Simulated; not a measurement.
Read the following structure.

```
Al
1.0
    -1.57795    0.00000    2.46938
    -3.10246    0.00000   -2.43597
     2.34020   -4.05345   -0.01671
Al
3
Cartesian
  0.0000 0.0000 0.0000
  0.0000 -2.7023 0.0000
  -2.3402 -1.3512 0.0167
```

Give a crystallographic description of this input.

Answer. The element is aluminium. Strictly the space group is C2/m (No. 12, within 0.01 Å). It is a distorted form of a face-centred cubic structure, space group Fm-3m (No. 225) within 0.45 Å: face-centred cubic (Cu type). The cell holds three atoms.

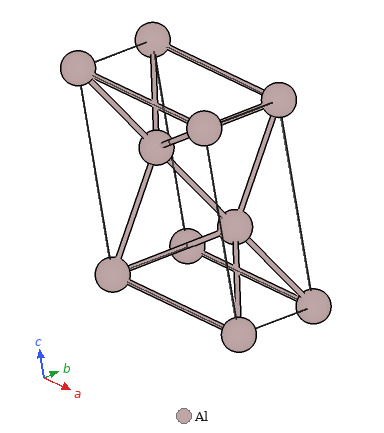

The figure gives a ball-and-stick picture of the atoms, viewed slightly off an axis. The unit cell is drawn as a box. Colours: aluminium light grey.

The initial geometry was a structure based on an entry of the Materials Project. The cell was then strained or its atoms displaced on purpose. A calculation with the program used it as input.

At this level of theory the cell isn't at rest (compressed, at 7 GPa), so its distances can differ from those at equilibrium, the more so the softer the solid.

Cost: the PBE single point behind this (3 atoms in its input) took 1.6 s of wall time on 4 threads of Arm Neoverse V2, with a peak memory of 0.41 GiB. The command was `dft run input.yaml --threads 4 --pin off --max-ram 8192MiB --backend cpu --events-out ev --progress --plain --runs-dir out`. The host was shared with other jobs. The program was a development build.
